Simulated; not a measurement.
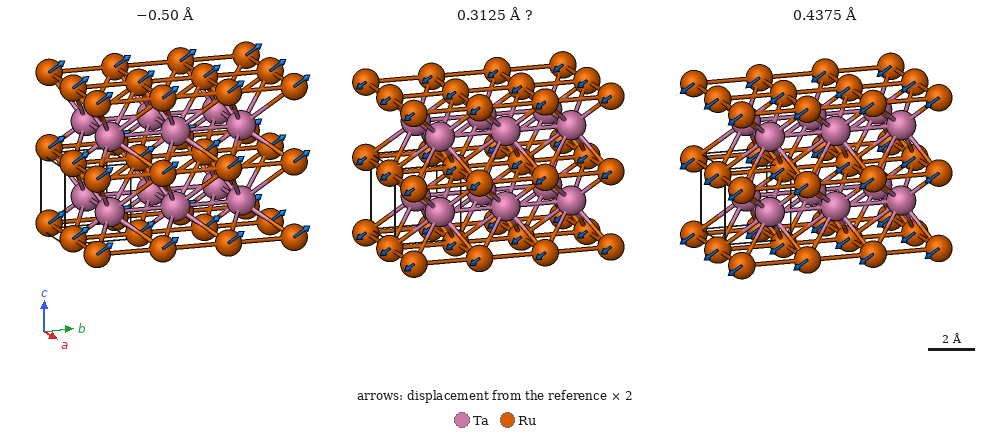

A crystal of TaRu (P4/mmm): the whole Ru sublattice is shifted rigidly, towards the nearest copy of atom 1 (Ta) at 2.744 Å, all else fixed. A ball-and-stick model of the cell of the calculation, repeated 2 × 3 × 2 with one cell outlined, seen slightly off an axis. Blue arrows: displacements from the reference.

Computed with DFT r2SCAN, scalar-relativistic, plane waves, PAW. Settings: plane-wave cutoff 500 eV; k-point mesh 16 × 16 × 14; occupations gaussian; smearing width 0.15 eV; no spin polarisation. Energies (free energies at the smearing named) are counted from the cell as listed in its source, which wasn't relaxed.

| displacement (Å) | E − E(ref) (meV/cell) |
| --- | --- |
| −0.5000 | 880 |
| −0.2500 | 177 |
| 0.0000 | 0 |
| 0.1250 | 42 |
| 0.3125 | ? |
| 0.3750 | 434 |
| 0.4375 | 627 |

**Estimate the missing energy from the other rows, and compare with the calculation.**

A straight line between the two neighbours gives 336 meV/cell. A cubic through the four nearest rows (0.0000, 0.1250, 0.3750, 0.4375) gives, with Lagrange weights, (−0.0714)(0) + (0.2500)(42) + (1.2500)(434) + (−0.4286)(627) = 284 meV/cell. The calculation gives 288 meV/cell, so the cubic is 4 meV/cell too low and the straight line 48 meV/cell too high, as the curve bends upwards here.

The whole profile:

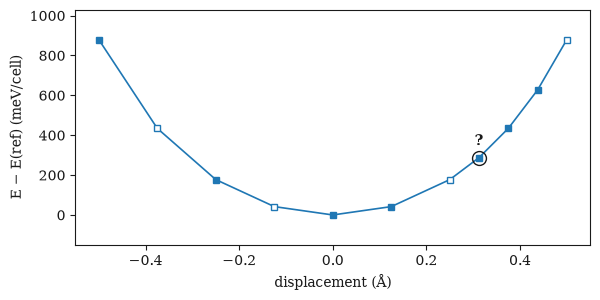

Timing: 6 of the runs behind this (r2SCAN single point; inputs of 2 atoms) took 1.8 to 2.6 min of wall time each (median 1.9 min), on one thread of Arm Neoverse V1. Launch command: `dft run input.yaml --threads 1 --pin off --max-ram 2560MiB --backend cpu --events-out ev --progress --plain --runs-dir out`. The hosts were shared with other jobs. The program was a development build.
